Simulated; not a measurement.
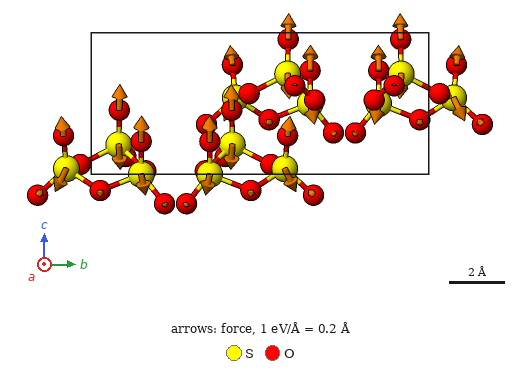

Starting geometry of a crystal of SO₃ (set up in Pna2_1) with the computed forces as orange arrows. Style: ball-and-stick. Shown: the cell of the calculation, along the a axis.

Theory: DFT, PBE, plane-wave PAW, default files, scalar-relativistic.

The input:
```yaml
crystal:
  lattice:
    - [10.82, 0.0, 0.0]
    - [0.0, 12.384, 0.0]
    - [0.0, 0.0, 5.191]
  atoms:
    - { symbol: S, position: [0.1304, 0.0819, 0.209] }
    - { symbol: S, position: [0.6304, 0.4181, 0.209] }
    - { symbol: S, position: [0.8696, 0.9181, 0.709] }
    - { symbol: S, position: [0.3696, 0.5819, 0.709] }
    - { symbol: S, position: [0.3055, 0.9269, 0.0407] }
    - { symbol: S, position: [0.8055, 0.5731, 0.0407] }
    - { symbol: S, position: [0.6945, 0.0731, 0.5407] }
    - { symbol: S, position: [0.1945, 0.4269, 0.5407] }
    - { symbol: S, position: [0.359, 0.1487, 0.0] }
    - { symbol: S, position: [0.859, 0.3513, 0.0] }
    - { symbol: S, position: [0.641, 0.8513, 0.5] }
    - { symbol: S, position: [0.141, 0.6487, 0.5] }
    - { symbol: O, position: [0.0074, 0.1029, 0.1261] }
    - { symbol: O, position: [0.5074, 0.3971, 0.1261] }
    - { symbol: O, position: [0.9926, 0.8971, 0.6261] }
    - { symbol: O, position: [0.4926, 0.6029, 0.6261] }
    - { symbol: O, position: [0.1754, 0.0835, 0.4537] }
    - { symbol: O, position: [0.6754, 0.4165, 0.4537] }
    - { symbol: O, position: [0.8246, 0.9165, 0.9537] }
    - { symbol: O, position: [0.3246, 0.5835, 0.9537] }
    - { symbol: O, position: [0.1623, 0.9679, 0.0706] }
    - { symbol: O, position: [0.6623, 0.5321, 0.0706] }
    - { symbol: O, position: [0.8377, 0.0321, 0.5706] }
    - { symbol: O, position: [0.3377, 0.4679, 0.5706] }
    - { symbol: O, position: [0.294, 0.8415, 0.8531] }
    - { symbol: O, position: [0.794, 0.6585, 0.8531] }
    - { symbol: O, position: [0.706, 0.1585, 0.3531] }
    - { symbol: O, position: [0.206, 0.3415, 0.3531] }
    - { symbol: O, position: [0.3648, 0.9183, 0.2737] }
    - { symbol: O, position: [0.8648, 0.5817, 0.2737] }
    - { symbol: O, position: [0.6352, 0.0817, 0.7737] }
    - { symbol: O, position: [0.1352, 0.4183, 0.7737] }
    - { symbol: O, position: [0.3608, 0.027, 0.8862] }
    - { symbol: O, position: [0.8608, 0.473, 0.8862] }
    - { symbol: O, position: [0.6392, 0.973, 0.3862] }
    - { symbol: O, position: [0.1392, 0.527, 0.3862] }
    - { symbol: O, position: [0.4165, 0.1483, 0.2327] }
    - { symbol: O, position: [0.9165, 0.3517, 0.2327] }
    - { symbol: O, position: [0.5835, 0.8517, 0.7327] }
    - { symbol: O, position: [0.0835, 0.6483, 0.7327] }
    - { symbol: O, position: [0.3889, 0.2174, 0.7931] }
    - { symbol: O, position: [0.8889, 0.2826, 0.7931] }
    - { symbol: O, position: [0.6111, 0.7826, 0.2931] }
    - { symbol: O, position: [0.1111, 0.7174, 0.2931] }
    - { symbol: O, position: [0.2112, 0.1619, 0.0254] }
    - { symbol: O, position: [0.7112, 0.3381, 0.0254] }
    - { symbol: O, position: [0.7888, 0.8381, 0.5254] }
    - { symbol: O, position: [0.2888, 0.6619, 0.5254] }
kpoints:
  mp_grid: { grid: [2, 2, 5] }
scf:
  occupations: { method: fermi_dirac, width: 0.02 }
hamiltonian:
  xc: pbe
  pseudopotentials: { kind: paw }
output:
  forces: true
  stress: true
  populations: true
  efg:
    quadrupole_moments_barn: { S: -0.0694, O: -0.02558 }
    contact_densities: true
relax:
  f_tol: 0.02
  max_steps: 60
```

Run as
```bash
dft run input.yaml --threads 4 --pin off --max-ram 8192MiB --backend cpu --events-out ev --progress --plain --runs-dir out
```

**What follows when this structure is relaxed?**

It isn't relaxed: the largest force vector, on S atoms, is 5.36 eV/Å. The final displacements follow the starting forces only in part (cosine between the two patterns 0.30). The largest moves, 0.16 Å, are those of O29, O30, O31 and O32. O30 goes along [−1 0 3]. By element the largest moves are O 0.16 Å, S 0.09 Å. The cell doesn't change. Near-neighbour distances that change, for instance: S10–O38 1.359 → 1.422 Å, S5–O33 1.593 → 1.652 Å, S5–O29 1.373 → 1.424 Å, S10–O46 1.613 → 1.657 Å. Among the angles between lasting bonds that change: O14–S2–O18 127.9° → 125.0°, O21–S5–O29 112.5° → 110.0°, O21–S5–O25 102.1° → 104.5°. The space group stays Pna2_1 (No. 33). Over 6 geometry steps the energy falls by 47.3 meV per atom. The largest force component goes from 4.9 to 0.017 eV/Å. The run took 5.7 min on 4 threads of Arm Neoverse V2, with other jobs on the host, peak memory 3.5 GiB.
